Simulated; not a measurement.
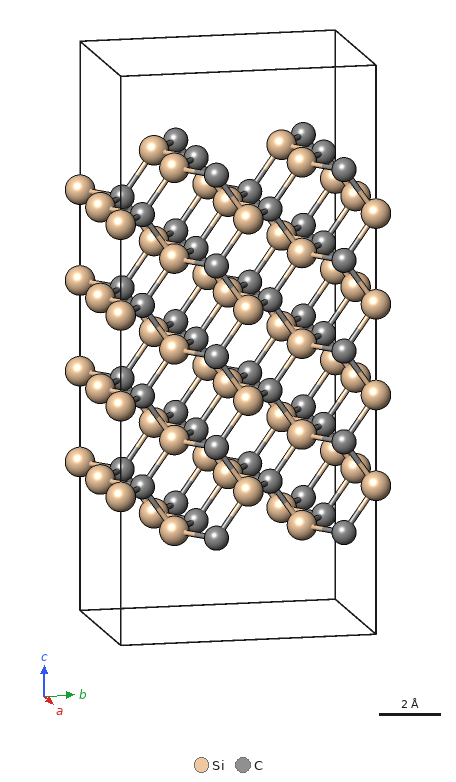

*The input geometry (ball-and-stick view of the 2 × 2 repeat of the cell, with the vacuum cut short, seen slightly off an axis).*

**Run report: SiC, single-point calculation**

System: SiC (slab, 18 atoms in the cell).
Method: DFT PBEsol, scalar-relativistic, plane waves, PAW, no spin polarisation.

The structure derives from an entry of the Crystallography Open Database. Figures and captions count atoms from 1; the log counts them from 0 in places.

**Input file**
```yaml
crystal:
  lattice:
    - [3.0807515649, 0.0, 0.0]
    - [0.0, 4.3568406454, 0.0]
    - [0.0, 0.0, 27.3230062598]
  atoms:
    - { symbol: Si, position: [0.5, 0.5, 0.2744939531] }
    - { symbol: C, position: [0.0, 0.75, 0.2744939531] }
    - { symbol: Si, position: [0.0, 0.0, 0.3308704649] }
    - { symbol: C, position: [0.5, 0.25, 0.3308704649] }
    - { symbol: Si, position: [0.5, 0.5, 0.3872469766] }
    - { symbol: C, position: [0.0, 0.75, 0.3872469766] }
    - { symbol: Si, position: [0.0, 0.0, 0.4436234883] }
    - { symbol: C, position: [0.5, 0.25, 0.4436234883] }
    - { symbol: Si, position: [0.5, 0.5, 0.5] }
    - { symbol: C, position: [0.0, 0.75, 0.5] }
    - { symbol: Si, position: [0.0, 0.0, 0.5563765117] }
    - { symbol: C, position: [0.5, 0.25, 0.5563765117] }
    - { symbol: Si, position: [0.5, 0.5, 0.6127530234] }
    - { symbol: C, position: [0.0, 0.75, 0.6127530234] }
    - { symbol: Si, position: [0.0, 0.0, 0.6691295351] }
    - { symbol: C, position: [0.5, 0.25, 0.6691295351] }
    - { symbol: Si, position: [0.5, 0.5, 0.7255060469] }
    - { symbol: C, position: [0.0, 0.75, 0.7255060469] }
basis:
  ecutwfc: 420
kpoints:
  mp_grid: { grid: [9, 6, 1] }
hamiltonian:
  xc: pbesol
scf:
  occupations: { method: gaussian, width: 0.05 }
output:
  forces: true
  stress: true
  eigenvalues: true
  write_density: true
  write_potential: true
  elf: true
  volumetric_format: npy
efield:
  axis: 3
  dipole_correction: true
```

Run on 2 threads of Intel Xeon @ 2.50GHz (Skylake/Cascade Lake), 189 GiB of memory available, shared host.

Command:
```bash
dft run input.yaml --threads 2 --pin off --max-ram 5120MiB --backend cpu --events-out ev --progress --plain --runs-dir out
```

**Log**
```
Engine: dft, x86_64-unknown-linux-gnu
Pseudopotentials: kind: paw
Pseudopotential: Si, paw, valence charge 4, recommended cutoff 420 eV (normal), Si.paw
Pseudopotential: C, paw, valence charge 4, recommended cutoff 420 eV (normal), C.paw
Functional definition: PBEsol
  exchange = pbesol_x
  correlation = pbesol_c
Crystal: 18 atoms, lattice volume = 366.739 Å³
Basis set: ecut = 420 eV, 7127 PW (Γ), exchange–correlation on 48×60×384 points (8 copies of the dense FFT grid, shifted against one another)
Bands: 54, of which v1, the nominal top of the filled ones, is band 36 counted from 1 (35 counted from 0)
Symmetry: 2 space group operations
k-points: 20 of 54 (time reversal used)
Non-local potential: Si, projectors of the file, l = 0: 2, l = 1: 2, l = 2: 2
Non-local potential: C, projectors of the file, l = 0: 2, l = 1: 2, l = 2: 1
PAW form: soft (Blöchl's): semilocal exchange-correlation on the pseudo side does not see the compensation charge
PAW frozen core: Si, regenerated for the run's functional, and the local potential with it (the file was generated under x = pbe(κ = 0.804, μ = 0.2195149727645171), c = pbe(β = 0.06672455060314922))
PAW frozen core: C, regenerated for the run's functional, and the local potential with it (the file was generated under x = pbe(κ = 0.804, μ = 0.2195149727645171), c = pbe(β = 0.06672455060314922))
PAW one-centre angular grid: Si, 110 points (default); XC on 64 Gauss nodes
PAW one-centre angular grid: C, 110 points (default); XC on 64 Gauss nodes
Initial density: superposition of atomic densities (neutral atoms: chi_scale 0, normalization atom), corrected by the library's trained network
Initial wavefunctions: pseudopotential atomic-orbital guess
Functional: x = pbesol(κ = 0.804, μ = 0.12345679012345678), c = pbesol(β = 0.046)
SCF iter   1: F=—  HF=-7811.897185 eV  |F-HF|=—  |Δ(HF+E_count)|=         —  Δρ=6.55e-3  dr2=3.72e-1  ethr=1.77e-3  p=0.000 e·Å  D=1.04e-13 V/Å  ΔV_dip=-0.00 eV  dr2_dipole=4.70e-7  V_vac-E_F(+/−)=5.05/5.05 eV  ⟨swp⟩=9.0  Hψ=6558  notcnv=0  defer=111
efield: sawtooth ramp at fractional position 0.9500 (placed from the atoms, in the widest stretch of the axis that holds none; the zero of the levels goes with the place), width 0.1000; the density the first Hamiltonian is built on has a dipole p = 0.000 e·Å; the dipole correction subtracts the counter field D = 1.04e-13 V/Å, which shifts the + side's vacuum level by -0.00 eV against the − side's; the planar-averaged density in the ramp window peaks in size at 4.5e-5 e/Å³
preconditioner: auto → Resta (q_TF=auto, 2.080 Å⁻¹)  ε∞=3.2  [insulator: Δε(μ)=0.399 eV  Ē_g=11.015 eV  σ=0.050 eV  W_gap=1.00  n_scr=50 (ndim 8)  ℏωp=16.5 eV  f_vac=0.418  D(μ)=0.00/eV (n_scr^D=0)  ε∞_Penn≈3.2  vacuum switching on, ρ_ref=8.8e-3 e/Å³]
SCF iter   2: F=—  HF=-7811.823834 eV  |F-HF|=—  |Δ(HF+E_count)|=   7.34e-2  Δρ=2.49e-3  dr2=3.44e-2  ethr=5.16e-4  p=-0.000 e·Å  D=-1.07e-4 V/Å  ΔV_dip=0.00 eV  dr2_dipole=9.33e-7  V_vac-E_F(+/−)=4.90/4.90 eV  ⟨swp⟩=3.4  Hψ=1956  notcnv=0  defer=255
SCF iter   3: F=—  HF=-7811.819825 eV  |F-HF|=—  |Δ(HF+E_count)|=   4.01e-3  Δρ=1.19e-3  dr2=8.64e-3  ethr=4.77e-5  p=0.000 e·Å  D=5.06e-5 V/Å  ΔV_dip=-0.00 eV  dr2_dipole=2.83e-7  V_vac-E_F(+/−)=4.97/4.97 eV  ⟨swp⟩=2.6  Hψ=1602  notcnv=0  defer=258
SCF iter   4: F=—  HF=-7811.819266 eV  |F-HF|=—  |Δ(HF+E_count)|=   5.60e-4  Δρ=3.86e-4  dr2=1.18e-3  ethr=1.20e-5  p=-0.000 e·Å  D=-4.87e-5 V/Å  ΔV_dip=0.00 eV  dr2_dipole=2.33e-7  V_vac-E_F(+/−)=4.97/4.97 eV  ⟨swp⟩=2.3  Hψ=1288  notcnv=0  defer=258
SCF iter   5: F=—  HF=-7811.819307 eV  |F-HF|=—  |Δ(HF+E_count)|=   4.17e-5  Δρ=1.50e-4  dr2=1.27e-4  ethr=1.63e-6  p=0.000 e·Å  D=3.82e-5 V/Å  ΔV_dip=-0.00 eV  dr2_dipole=1.53e-7  V_vac-E_F(+/−)=4.98/4.98 eV  ⟨swp⟩=2.5  Hψ=1556  notcnv=0  defer=258
SCF iter   6: F=—  HF=-7811.819310 eV  |F-HF|=—  |Δ(HF+E_count)|=   2.70e-6  Δρ=6.97e-5  dr2=2.11e-5  ethr=1.76e-7  p=-0.000 e·Å  D=-1.59e-5 V/Å  ΔV_dip=0.00 eV  dr2_dipole=2.74e-8  V_vac-E_F(+/−)=4.99/4.99 eV  ⟨swp⟩=2.5  Hψ=1456  notcnv=0  defer=258
SCF iter   7: F=—  HF=-7811.819447 eV  |F-HF|=—  |Δ(HF+E_count)|=   1.37e-4  Δρ=1.96e-5  dr2=2.13e-6  ethr=2.93e-8  p=0.000 e·Å  D=5.46e-6 V/Å  ΔV_dip=-0.00 eV  dr2_dipole=2.99e-9  V_vac-E_F(+/−)=4.99/4.99 eV  ⟨swp⟩=2.1  Hψ=1625  notcnv=0  defer=258
SCF iter   8: F=—  HF=-7811.819448 eV  |F-HF|=—  |Δ(HF+E_count)|=   1.23e-6  Δρ=5.60e-6  dr2=1.85e-7  ethr=2.96e-9  p=-0.000 e·Å  D=-7.36e-6 V/Å  ΔV_dip=0.00 eV  dr2_dipole=5.62e-9  V_vac-E_F(+/−)=4.99/4.99 eV  ⟨swp⟩=2.1  Hψ=1544  notcnv=0  defer=258
SCF iter   9: F=-7811.819448 eV  HF=-7811.819448 eV  |F-HF|=1.23e-9  |Δ(HF+E_count)|=   1.04e-7  Δρ=1.85e-6  dr2=2.48e-8  ethr=1.39e-10  p=0.000 e·Å  D=6.77e-6 V/Å  ΔV_dip=-0.00 eV  dr2_dipole=4.74e-9  V_vac-E_F(+/−)=4.99/4.99 eV  ⟨swp⟩=29.1  Hψ=12177  notcnv=0
SCF 1 converged in 9 iterations: F = -7811.819448 eV  dr2 = 2.48e-8
  greatest PAW one-centre occupation: 0.649 electrons in one spin orbital (limit 2), on the C atom at site 17 (counted from 0), in its partial waves of l = 0
WARN: The output density's exchange-correlation potential varies sharply where the density is thin. Do not read a vacuum level from v_tot or v_xc, or from such a field of the output density. On a cell that repeats whose density bears no net charge and no dipole along the vacuum's axis use v_es (v_loc + v_h of the components); under efield.dipole_correction with no amplitude use v_es + v_field, which holds any external_charges[].barrier, or the levels of the report's work_function block, which leave it out; under a non-zero efield.amplitude the vacuum is tilted and has no level; on a cell that repeats and bears such a dipole with no correction it is tilted too, and efield.dipole_correction with no amplitude gives each side of its ramp a level where efield: is served; in a cell that repeats whose density bears a net charge (total_charge, or a fill off its count) it is curved and has none; of a slab under crystal.periodic whose density bears no net charge use v_es, which has a level on each side, short of where the two are joined; of another it falls or rises all the way out and has none; of a slab beside external_charges read slab_vacuum_level instead, which it has where they leave it neutral. The grid or the basis barely resolves most such structure, and the values can differ between equally converged runs; as a rule a tighter scf.convergence.dr2_threshold does not remove it. Where the density itself ripples (under the LDA too) a higher basis.ecutwfc lessens it. The files hold the spikes' plane waves up to the density's cutoff. Files: v_tot_of_output_density and the like, and their columns of v_z.tsv (output.write_potential); v_xc_of_output_density and the like, and their columns of v_comp_z.tsv (output.write_potential_components). Measured: with its Gaussian average of σ = 0.25 Å subtracted twice, the exchange-correlation potential is over 0.1 eV at 31 of the grid points where the equally averaged density (valence and model cores) is under 1e-3 e/Å³, and 0.259 eV at the most among them, at an averaged density of 2.2e-7 e/Å³. The input density's (outcome.potential() and, of a run that writes arrays, v_tot and v_xc) is over 0.1 eV, so measured, at 27 points of its own thin density, 0.314 eV at the most. See output.write_potential in the manual, Limitations
SCF converged after 9 iterations
Free energy (F): -7811.819448 eV
Harris-Foulkes:  -7811.819448 eV  (|F-HF|=1.23e-9)
Internal energy: -7811.819448 eV  (E = F + TS)
E sigma→0 (E₀):  -7811.819448 eV
Entropy (-TS):   -0.000000 eV (-0.000 meV/atom)
Fermi energy:    2.736448 eV
Dipole field:    D = -0.000062 V/Å  (p = -0.000125 e·Å, saw-weighted, corrected)
Work function:   Φ+ = 4.9897 eV   Φ− = 4.9881 eV
Levels:          The Fermi level and band energies are counted from a zero that moves with the ramp; work functions are not
--- Per-component energies (eV) ---
  E_band       = -268.267861
  E_kinetic    = 1197.427812
  E_local      = -39532.897840  (includes V_loc(G=0)·N_el)
  E_nonlocal   = 467.051996
  E_hartree    = 19326.236807
  E_xc         = -932.874234
  E_vxc        = -970.776671  (∫ρ·V_xc dr)
  E_paw        = -5347.114045  (= ΣΔE_a)
  E_vpaw       = -81.565872  (= ΣTr[D̂ρ^β])
  E_aug_tail   = 0.000115  (compensation charges beyond the density's cutoff)
  E_efield     = 0.000000  (sawtooth field / dipole correction)
  E_vefield    = 0.000000  (∫n·V_field dr)
  E_ewald      = 17009.875989
  E_core_change = 0.473950  (= ΣΔE_core)
  E_smearing   = -0.000000  (= −TS)
  E_closure    = 0.000000  (closes the sum)
  Σ components = -7811.819448   (vs F -7811.819448, Δ=0.00e0)
--- Forces (eV/Å), atoms counted from 1 ---
  atom   1  Si     0.00000000     2.83980415     1.75201418
  atom   2  C      0.00000000    -1.84800730    -0.49830043
  atom   3  Si     0.00000000    -0.38217966    -0.92114375
  atom   4  C      0.00000000    -0.88187895    -0.42441905
  atom   5  Si     0.00000000     0.42071114    -0.03148521
  atom   6  C      0.00000000    -0.01838202     0.19369621
  atom   7  Si     0.00000000    -0.10115613    -0.04214921
  atom   8  C      0.00000000    -0.09464554    -0.04280120
  atom   9  Si     0.00000000     0.12466433    -0.00003759
  atom  10  C      0.00000000     0.00684103     0.00003929
  atom  11  Si     0.00000000    -0.10115492     0.04207498
  atom  12  C      0.00000000    -0.09465208     0.04288420
  atom  13  Si     0.00000000     0.42073553     0.03139572
  atom  14  C      0.00000000    -0.01838845    -0.19359575
  atom  15  Si     0.00000000    -0.38221409     0.92110034
  atom  16  C      0.00000000    -0.88189627     0.42453799
  atom  17  Si     0.00000000     2.83986518    -1.75204740
  atom  18  C      0.00000000    -1.84805310     0.49834344
  max |Σ_I F_I| component: 1.07e-4 eV/Å
--- Stress (GPa, compression-positive) ---
       -1.617241       0.000000       0.000000
        0.000000      -3.170193      -0.000049
        0.000000      -0.000049      -1.638820
  P = ⅓ Tr σ = -2.1421 GPa (-21.421 kbar)
--- Band table (eV; the first three rows and the last of 20) ---
  k-point 0: bands = ["-13.4053", "-12.9089", "-12.1736", "-11.2246", "-10.1102", "-9.0651", "-8.5084", "-8.2246", "-8.1849", "-5.8435", "-5.4851", "-5.0996", "-4.5738", "-3.7073", "-3.4224", "-3.3442", "-2.5384", "-2.2466", "-2.2358", "-1.3006", "-1.2270", "-1.0733", "-0.8493", "-0.6368", "-0.3277", "0.0532", "0.2962", "0.8660", "0.9699", "1.0710", "1.4883", "1.7705", "2.0349", "2.0412", "2.0998", "2.1799", "3.6119", "3.9180", "3.9559", "4.6153", "5.4895", "6.4447", "6.4949", "7.2294", "7.3822", "7.6504", "8.3447", "8.3918", "8.5380", "8.6040", "8.9179", "9.0952", "9.1218", "9.2163"]
  k-point 1: bands = ["-13.2246", "-12.7322", "-12.0057", "-11.0767", "-10.0168", "-9.3088", "-9.2184", "-8.7925", "-8.6747", "-5.4841", "-5.4475", "-4.9083", "-4.8195", "-4.4397", "-3.3249", "-2.5360", "-2.4479", "-2.0056", "-1.7062", "-1.2436", "-1.0821", "-0.9405", "-0.7141", "-0.2126", "-0.2051", "0.0173", "0.3733", "0.8673", "0.9798", "1.1506", "1.3825", "1.5006", "1.8390", "1.8417", "1.9717", "2.1956", "3.7336", "3.8349", "4.0719", "4.8957", "5.7586", "6.6807", "6.7090", "7.4254", "7.5718", "7.8051", "8.1744", "8.2113", "8.3848", "8.5920", "8.7625", "8.8574", "9.2532", "9.5274"]
  k-point 2: bands = ["-12.6880", "-12.2093", "-11.5151", "-10.6723", "-10.6416", "-10.2372", "-9.9513", "-9.4189", "-9.2560", "-6.0524", "-5.9598", "-4.9493", "-4.7248", "-3.7128", "-3.4443", "-2.8733", "-1.6212", "-1.1421", "-1.0589", "-0.6590", "-0.6432", "-0.4480", "-0.3239", "0.1094", "0.1607", "0.2638", "0.5627", "0.7965", "0.8279", "0.9207", "0.9436", "1.0383", "1.5146", "1.5226", "2.0812", "2.1296", "3.4899", "3.5215", "4.9142", "5.7392", "6.5323", "7.2804", "7.3171", "7.6415", "7.6429", "7.7497", "7.9797", "8.1746", "8.2932", "8.3823", "9.0451", "9.0717", "9.3101", "9.3297"]
  k-point 19: bands = ["-9.9936", "-9.9034", "-9.6270", "-9.4444", "-9.1070", "-8.8433", "-8.6065", "-7.7713", "-7.6631", "-6.4128", "-6.3867", "-5.9797", "-5.9350", "-5.4184", "-5.3861", "-5.0696", "-4.8091", "-4.7018", "-3.2059", "-3.1080", "-2.8053", "-2.4632", "-1.8501", "-1.6527", "-1.6461", "-1.3878", "-0.5848", "-0.5595", "-0.2981", "-0.1803", "0.2581", "0.4969", "0.5127", "0.6877", "2.4644", "2.5734", "3.1104", "3.2081", "6.9350", "6.9354", "7.0937", "7.1758", "7.5050", "7.7309", "7.9829", "8.0085", "8.0452", "8.3618", "8.6990", "9.0101", "9.0841", "9.1585", "9.4246", "9.5312"]
```

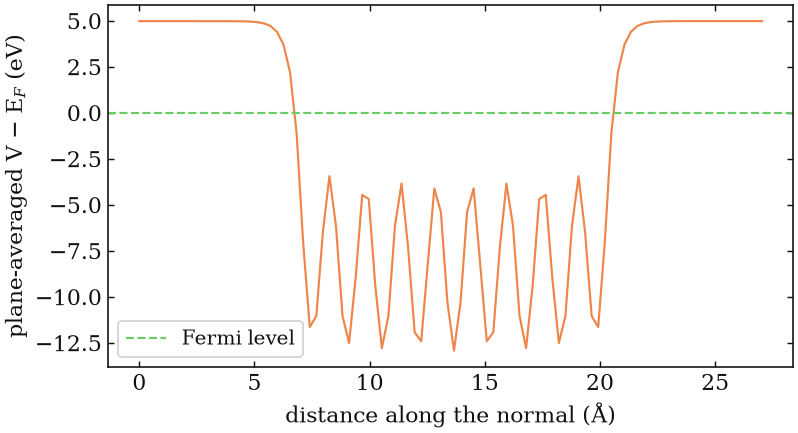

*Plane average of the electrostatic potential energy of an electron across the cell, from the Fermi level.*

The vacuum level lies 4.99 eV above the Fermi level.

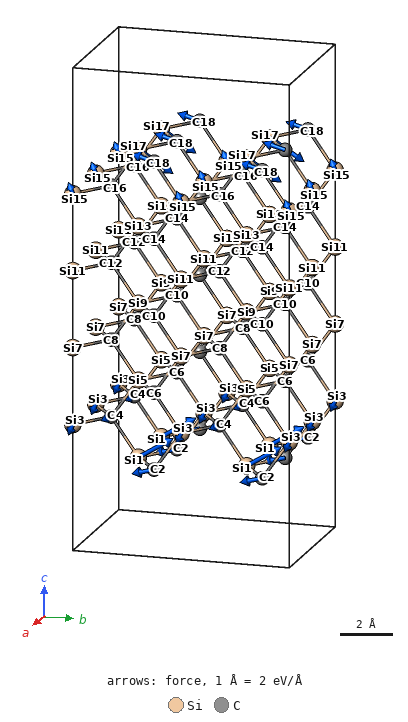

*Forces on the atoms as blue arrows (ball-and-stick view of the 2 × 2 repeat of the cell, with the vacuum cut short, seen slightly off an axis; atoms are numbered from 1 in the order of the input); the smallest are left out.*

The largest act on Si1, Si17 (3.34 eV/Å); C2, C18 (1.91 eV/Å). The geometry is not a stationary point of this energy.

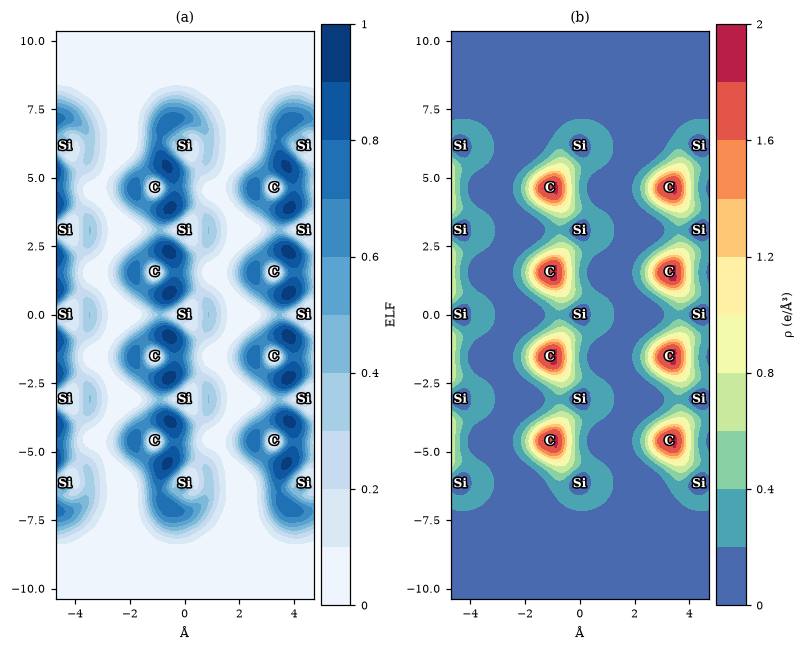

*(a) electron localisation function; (b) valence pseudo-density on the (100) plane of the calculation cell, a cut from vacuum to vacuum.*

The section cuts through Si and C sites. Si–C (1.89 Å): ρ is about 0.86 e/Å³ halfway; the ELF peaks at about 0.90 between the atoms, which marks a covalent bond. The density dies away to nearly zero in the vacuum. The fields are those of the smooth PAW valence density.

**Summary**

| quantity | value |
| --- | --- |
| outcome | converged |
| electrons treated | 72 |
| free energy | −7811.8194 eV |
| vacuum level above the Fermi level, top face | 4.99 eV |
| vacuum level above the Fermi level, bottom face | 4.99 eV |
| Fermi energy | 2.736 eV |
| gap on the k-point mesh | 0.33 eV |
| vacuum level above the Fermi level (upper face) | 4.99 eV |
| largest force (length of the vector) | 3.337 eV/Å |
| wall time | 94 s (CPU time 93 s) |
| peak memory | 0.78 GiB |

Warnings of the run: the exchange-correlation potential is rough where the density is thin.
